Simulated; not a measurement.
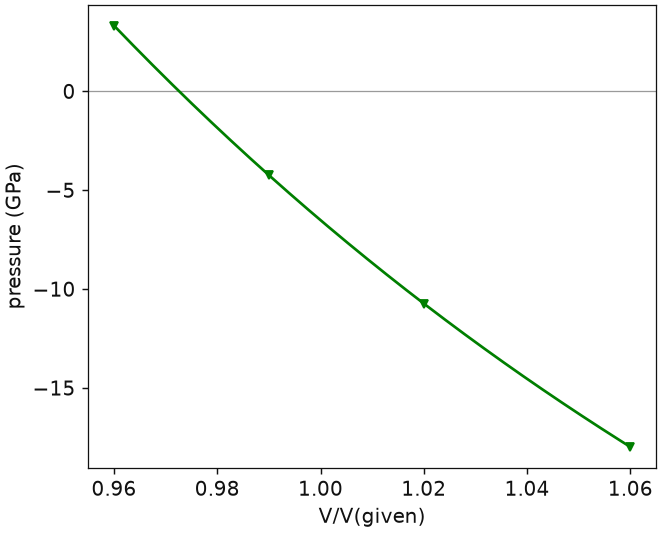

**Figure.** Pressure against V/V(given) for HfC, space group Fm-3m (No. 225).

V(given) is 12.57 Å³/atom.

The pressure falls from 3.3 GPa at V/V(given) 0.96 to −18.0 GPa at 1.06, and changes sign near 0.97.

How it was computed, with an electronic-structure code: periodic Kohn-Sham DFT of a crystal at fixed atoms, scaled to the stated factor times the given cell; pressure positive in compression. Level: PBEsol.

| setting | value |
| --- | --- |
| method | all-electron PAW |
| relativity | scalar |
| k mesh | 15×15×15 |
| occupations | Fermi–Dirac |
| smearing width | 0.05 eV |
| nucleus | Gaussian |

Cell as given: a = 3.288 Å, b = 3.288 Å, c = 3.288 Å, α = 60.00°, β = 60.00°, γ = 60.00°; 2 atoms.

Keep in mind: no spin-orbit coupling on heavy atoms.

Timing: 4 timed runs behind this (inputs of 2 atoms) needed 12 to 14 s of wall time each, on one thread of Arm Neoverse V2 or Intel Xeon Platinum 8488C (Sapphire Rapids). The hosts were shared, and the program was a development build.
